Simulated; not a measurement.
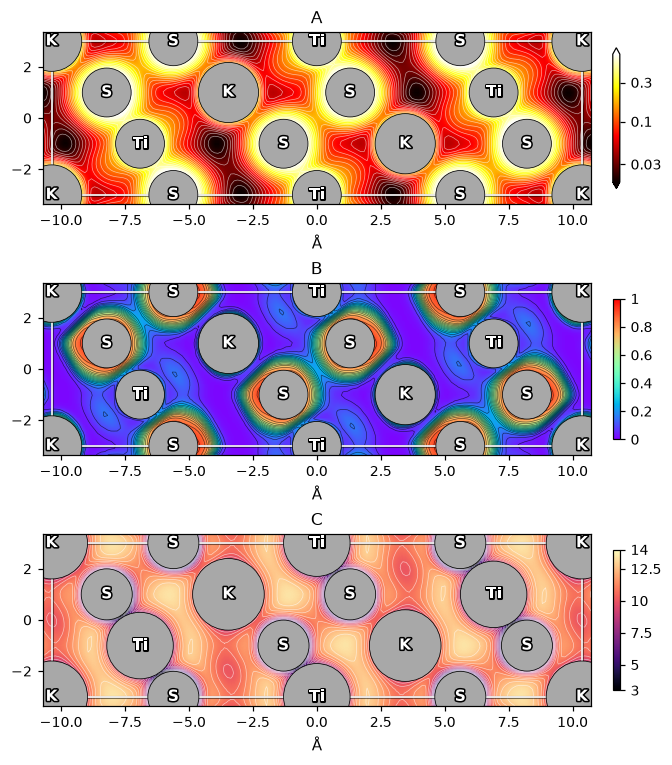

KTiS2: 3 fields on the (110) plane of the conventional cell, with unlabelled colour scales. Grey discs cover the atomic cores.

Space group R-3m; a structure from a database of computed crystals, not necessarily the ambient phase; not relaxed (largest force 1.2 eV/Å); computed pressure about 14 GPa in this cell; spin-polarised.

Computed with DFT, PBE, PAW with the program's default frozen-core files, scalar-relativistic.

> Match the panels to the quantities (electron localisation function, electrostatic potential energy of an electron and valence pseudo-density).

Panel A: valence pseudo-density. Panel B: electron localisation function. Panel C: electrostatic potential energy of an electron (low next to the atoms, rising into the space between them). From the grid: K–S (2.94 Å): the density is about 0.15 e/Å³ at the midpoint; the ELF peaks at about 0.85 in the valence shell of S, 0.8 Å from its nucleus, and drops to about 0.05 between the two atoms: no shared electron pair shows on this line.

Run time: the run behind this (4 atoms in its input) needed 11 s on 2 threads of Intel Xeon Platinum 8488C (Sapphire Rapids), with a peak memory of 0.56 GiB. The host was shared with other jobs. The program was a development build.
